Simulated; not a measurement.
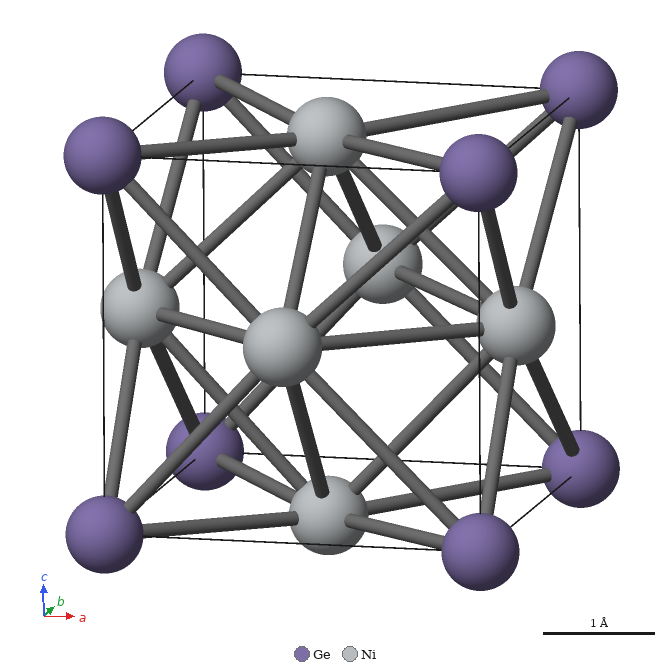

We look at a ball-and-stick model of the crystal slightly off an axis. The parallelepiped is the unit cell.

Cell dimensions are a = 3.49 Å, b = 3.52 Å, c = 3.52 Å, α = 91.12°, β = 89.57°, γ = 88.92°.

Sticks mark Ge–Ni up to 2.98 Å, Ni–Ni up to 2.63 Å (cut-off distances).

**What is the chemical formula?**

Ni₃Ge. The cell holds 3 Ni, 1 Ge, counting shared atoms by their share.

**What is the undistorted parent?**

It is a distorted form of a primitive cubic structure, space group Pm-3m (No. 221) within 0.60 Å: Cu₃Au (L1₂) type.

The cell started as a structure listed in the Materials Project. The cell was then strained or its atoms displaced on purpose. It went into a calculation with the program.

At this level of theory the run's own cell isn't at rest (compressed, at 4 GPa and force components up to 3.0 eV/Å), so its distances can differ from those at equilibrium, the more so the softer the solid.

The PBEsol single point behind this (4 atoms in its input) took 44 s of wall time on one thread of Intel Xeon at 2.5 GHz (Skylake/Cascade Lake), with a peak memory of 0.49 GiB. The host was shared, and the program was a development build.
